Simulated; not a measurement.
System: Al$_{8}$Ga$_{8}$P$_{17}$ (cell with a defect).

The calculation's input:

```
crystal:
  lattice:
    - [-7.7921502839, 0.0, -5.5019999428]
    - [7.7921502839, 0.0, -5.5019999428]
    - [0.0, -7.7921502839, 5.5019999428]
  atoms:
    - { symbol: Al, position: [0.0, 0.75, 0.25] }
    - { symbol: Al, position: [0.25, 0.0, 0.75] }
    - { symbol: Al, position: [0.25, 0.5, 0.25] }
    - { symbol: Al, position: [0.75, 0.0, 0.25] }
    - { symbol: Al, position: [0.0, 0.25, 0.75] }
    - { symbol: Al, position: [0.5040057174, 0.7457338178, 0.7369398219], spin: 0.091 }
    - { symbol: Al, position: [0.5, 0.25, 0.25] }
    - { symbol: Al, position: [0.7603129578, 0.5053933309, 0.7557823029], spin: 0.091 }
    - { symbol: Ga, position: [0.5, 0.0, 0.5] }
    - { symbol: Ga, position: [0.75, 0.25, 0.0] }
    - { symbol: Ga, position: [0.75, 0.75, 0.5] }
    - { symbol: Ga, position: [0.2404989497, 0.244779929, 0.4948199103], spin: 0.091 }
    - { symbol: Ga, position: [0.5004235918, 0.5122201226, -0.0002919547], spin: 0.091 }
    - { symbol: Ga, position: [1.0, 0.0, 0.0] }
    - { symbol: Ga, position: [0.0, 0.5, 0.5] }
    - { symbol: Ga, position: [0.25, 0.75, 0.0] }
    - { symbol: P, position: [0.9994217228, 0.9994217228, 0.25] }
    - { symbol: P, position: [0.2558040233, 0.2586529136, 0.7585094897], spin: 0.091 }
    - { symbol: P, position: [0.2494217228, 0.7494217228, 0.25] }
    - { symbol: P, position: [0.7494217228, 0.2494217228, 0.25] }
    - { symbol: P, position: [0.9994217228, 0.4994217228, 0.75] }
    - { symbol: P, position: [0.4994217228, 0.9994217228, 0.75] }
    - { symbol: P, position: [0.4994217228, 0.4994217228, 0.25] }
    - { symbol: P, position: [0.7461069965, 0.7441370627, 0.7521984651], spin: 0.091 }
    - { symbol: P, position: [0.0005782772, 0.7505782772, 0.5] }
    - { symbol: P, position: [0.2505782772, 0.0005782772, 0.0] }
    - { symbol: P, position: [0.2428902715, 0.5019167237, 0.4936975611], spin: 0.091 }
    - { symbol: P, position: [0.7505782772, 0.0005782772, 0.5] }
    - { symbol: P, position: [0.0005782772, 0.2505782772, 0.0] }
    - { symbol: P, position: [0.4970192639, 0.7440353395, 0.0145082474], spin: 0.091 }
    - { symbol: P, position: [0.4841845522, 0.2424419411, 0.4973927703], spin: 0.091 }
    - { symbol: P, position: [0.7514987063, 0.4901212332, 0.0018781032], spin: 0.091 }
    - { symbol: P, position: [0.4911599006, 0.4916929624, 0.7468630674], spin: 0.091 }
  host:
    lattice:
      - [3.896075142, 0.0, 0.0]
      - [0.0, 3.896075142, 0.0]
      - [0.0, 0.0, 5.5019999428]
    atoms:
      - { symbol: Al, position: [0.5, 0.5, 0.5] }
      - { symbol: Ga, position: [0.0, 0.0, 0.0] }
      - { symbol: P, position: [0.0, 0.5, 0.2511565544] }
      - { symbol: P, position: [0.5, 0.0, 0.7488434456] }
basis:
  ecutwfc: 420
  xc_grid: 2
kpoints:
  mp_grid: { grid: [2, 2, 2], shift: [0.5, 0.5, 0.5] }
hamiltonian:
  xc: pbe
scf:
  occupations: { method: gaussian, width: 0.01 }
output:
  forces: true
  stress: false
  eigenvalues: true
  populations: true
  charged_corrections:
    defect_position: [0.5, 0.5, 0.75]
    epsilon: [[11.5754, 0.0, 0.0], [0.0, 11.5754, 0.0], [0.0, 0.0, 11.6347]]
  write_density: true
  write_potential: true
  elf: true
  volumetric_format: npy
magnetization:
  spin_polarized: true
relax:
  adjacent_minimum: "off"
  f_tol: 0.025
  max_steps: 45
```

Command:

```sh
dft run input.yaml --threads 4 --pin off --max-ram 10240MiB --backend cpu --events-out ev --progress --plain --runs-dir out
```

The fields are those of the run's last geometry, not of the input's.

The program warned that a starting moment wasn't kept; spin-polarised, but the moments vanished.

The calculation used an electronic-structure code, DFT PBE, scalar-relativistic, plane waves, PAW.

**Predict the valence pseudo-density and electron localisation function between the atoms.**

Ga–P (2.34 Å): ρ at the midpoint is about 0.53 e/Å³; the ELF peaks at about 0.90 in the valence shell of P, 0.7 Å from its nucleus, and is about 0.75 at the midpoint.
Al–P (2.32 Å): ρ at the midpoint is about 0.55 e/Å³; the ELF peaks at about 0.95 between the atoms: a covalent bond.
Al–P (2.34 Å): ρ at the midpoint is about 0.55 e/Å³; the ELF peaks at about 0.95 between the atoms, as expected for localised, covalent bonding.
Ga–P (2.34 Å): ρ is about 0.53 e/Å³ halfway; the ELF peaks at about 0.90 in the valence shell of P, 0.7 Å from its nucleus, and is about 0.75 at the midpoint.

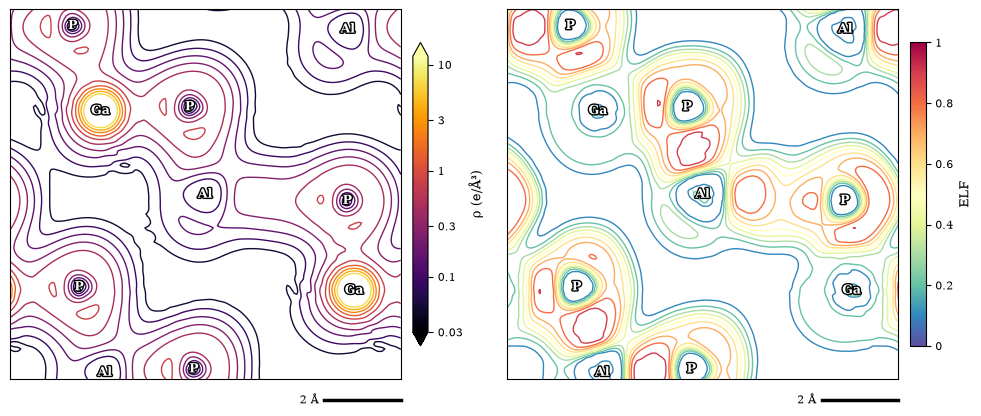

Computed valence pseudo-density and electron localisation function on the (100) plane of the calculation cell, in this order. 

The density is the valence pseudo-density of a PAW calculation; it isn't the true density close to the nuclei.

Cost: the PBE relaxation behind this (33 atoms in its input) took 17 min on 4 threads of AMD EPYC 7R43 (Zen 3), with a peak memory of 2.3 GiB. The machine was shared, so the time is rough. The program was a development build.
